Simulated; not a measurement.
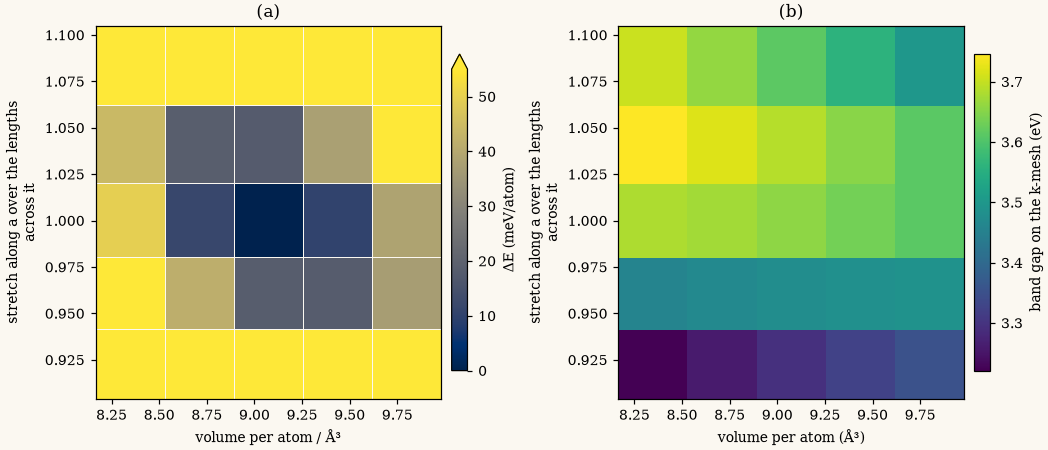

BN (Fmm2, No. 42; 2 atoms in the cell). The energy is mapped over volume and the cell's shape. First axis: volume per atom. Second axis: stretch along a over the lengths across it, relative to the relaxed cell. Relaxed at each point: the atoms inside the fixed cell. The scan uses a 5 × 5 grid. Points are written as (first, second). All energies are given in meV/atom relative to the lowest grid point. Level of theory: DFT PBE+D3(BJ), scalar-relativistic, plane waves, PAW. Settings: cutoff 520 eV, k-mesh 12×12×12, gaussian smearing 0.05 eV, no spin polarisation.

Panel (a) is the energy and panel (b) the computed band gap on the k-mesh on the same grid.

Drawn: one coloured cell a grid point, one colour for all values above the top of the scale.

> How does the band gap on the k-mesh vary over the map, and what is it at the lowest grid point?

It runs from 3.22 eV at (8.35 Å³, 0.923) to 3.75 eV at (8.35 Å³, 1.041). At the lowest grid point, (9.07 Å³, 1.000), it is 3.66 eV.

PAW datasets: the set soft_1.

Run time: the run behind this (2 atoms in its input) took 4.5 min on one thread of AMD EPYC 9R45 (Zen 5). The command was `dft run input.yaml --threads 1 --pin off --max-ram 2048MiB --backend cpu --events-out ev --progress --plain --runs-dir out`. The host was shared, and the program was a development build.
